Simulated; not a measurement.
Take the following structure.

```cif
data_structure
_symmetry_space_group_name_H-M 'P 1'
_symmetry_Int_Tables_number 1
_cell_length_a 4.0562
_cell_length_b 4.0562
_cell_length_c 7.0255
_cell_angle_alpha 90.000
_cell_angle_beta 90.000
_cell_angle_gamma 90.000
_cell_volume 115.59
loop_
_atom_site_label
_atom_site_type_symbol
_atom_site_fract_x
_atom_site_fract_y
_atom_site_fract_z
_atom_site_occupancy
La1 La 0.50000 0.00000 0.23166 1
La2 La 0.00000 0.50000 0.76834 1
S1 S 0.50000 0.00000 0.64944 1
S2 S 0.00000 0.50000 0.35056 1
F1 F 0.00000 0.00000 0.00000 1
F2 F 0.50000 0.50000 0.00000 1
```

> Say what kind of structure these coordinates give.

Its composition is LaSF. Space group P4/nmm (No. 129), lattice primitive tetragonal. Type of structure: PbFCl type. There are 6 atoms in the cell: 2 La, 2 S, 2 F. The neighbours of La are five S and four F (2.94 to 2.99 Å to S, 2.60 Å to F). The S atoms are each bonded to five La at 2.94 to 2.99 Å. The neighbours of F are four La in a distorted tetrahedral arrangement at 2.60 Å. The bonds build a three-dimensional framework.

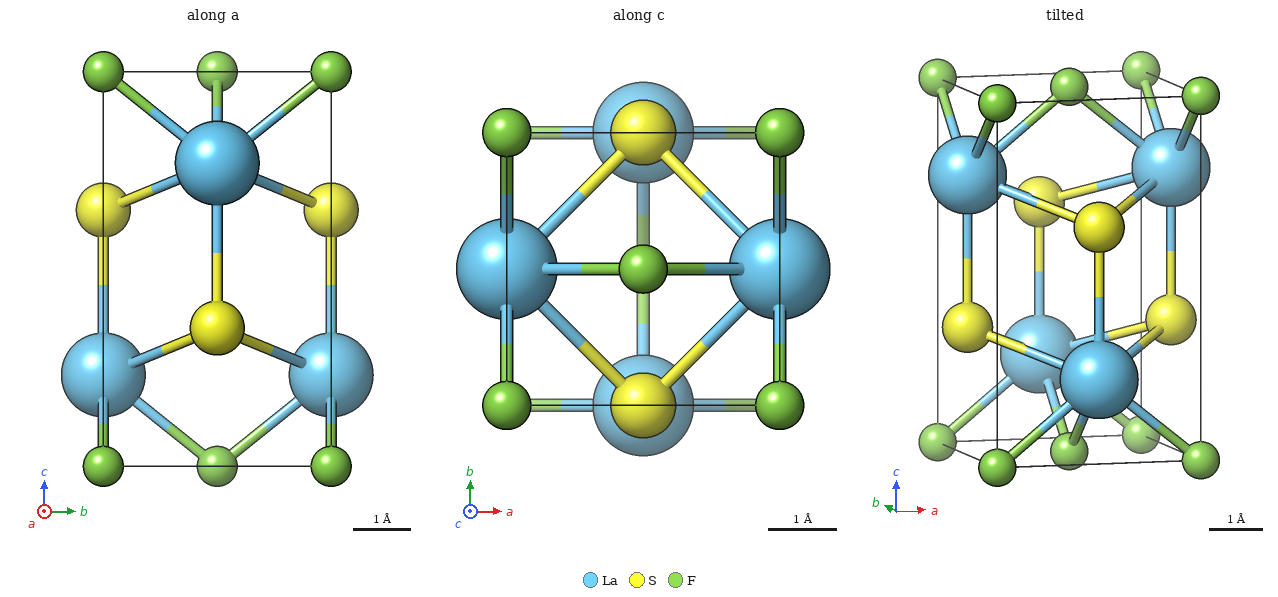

Crystal structure, ball-and-stick style, seen along the a axis, along the c axis and slightly off an axis. The parallelepiped is the conventional unit cell. Colours: lanthanum blue, sulfur yellow, fluorine green.

It derives from a structure as deposited in the Crystallography Open Database. The structure drawn was relaxed with DFT, PBE, plane waves, PAW.

Run time: the PBE relaxation behind this (6 atoms in its input) needed 16 s (wall time) on 2 threads of AMD EPYC 7R13 (Zen 3), with a peak memory of 0.67 GiB. Launch command: `dft run input.yaml --threads 2 --pin off --max-ram 20275MiB --backend cpu --events-out ev --progress --plain --runs-dir out`. The host was shared, and the program was a development build.
